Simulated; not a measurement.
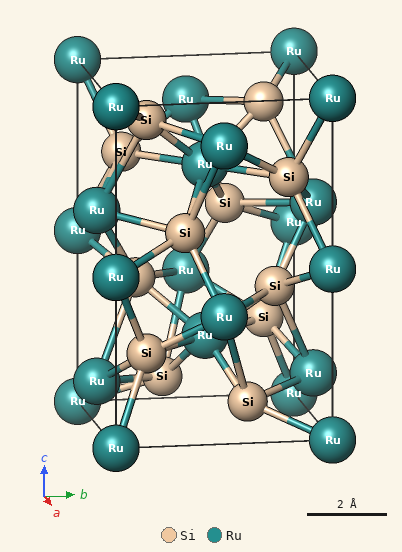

This ball-and-stick model is shown slightly off an axis. The frame is the conventional unit cell; atoms at its boundary are shown with their periodic copies.

Si3Ru2, space group P-4c2 (No. 116), a = 5.568 Å, b = 5.568 Å, c = 8.862 Å, α = 90.00°, β = 90.00°, γ = 90.00°. The model was built from a structure listed in the Materials Project. Earlier steps of the study, as a rule a relaxation of our own, may have changed the cell and positions, so they can lie some per cent off the listed ones. A calculation with the program used it as input.

This one geometry was computed with an electronic-structure code (DFT, plane waves, PAW) at five levels of theory: PBE0, HSE06, r2SCAN, PBE and PBE with spin-orbit coupling. It was relaxed beforehand with r2SCAN.

Which level gives the highest pressure at this volume, and what does that say about its equilibrium volume?

Answer. Highest: PBE (3.6 GPa) and PBE with spin-orbit coupling (3.6 GPa), which points to the largest equilibrium volume. Lowest, with the smallest volume: PBE0 (-3.8 GPa) and HSE06 (-3.6 GPa). Levels within 0.5 GPa of each other can't be told apart.

How does the band gap change with the level of theory?

Answer. PBE with spin-orbit coupling: a gap of 0.43 eV, direct; PBE: a gap of 0.43 eV, direct; r2SCAN: a gap of 0.52 eV, direct; HSE06: a gap of 0.87 eV, direct; PBE0: a gap of 1.52 eV, direct.

Collect the results in a table.

Answer.
| level | cutoff (eV) | k-mesh of the run's cell | gap (eV) | pressure (GPa) |
| --- | --- | --- | --- | --- |
| PBE0 | 420 | 4×4×2 | 1.52 | -3.8 |
| HSE06 | 420 | 4×4×2 | 0.87 | -3.6 |
| r2SCAN | 500 | 6×6×4 | 0.52 | 0.0 |
| PBE | 420 | 6×6×4 | 0.43 | 3.6 |
| PBE with spin-orbit coupling | 420 | 6×6×4 | 0.43 | 3.6 |

Gaps are taken on the k-mesh, the band path or extra points of each run.

Time and hardware: 5 timed runs behind this (inputs of 20 atoms) needed 6.5 s to 2.2 min of wall time each (median 11 s), on one NVIDIA H100 GPU, with 2 threads of AMD EPYC 7R13 (Zen 3). Of these: r2SCAN single point, 11 s; PBE band structure, 11 s; PBE0 single point, 1.8 min; HSE06 single point, 2.2 min. This isn't a like-for-like benchmark. The hosts were shared, so the times are rough. The program was a development build.
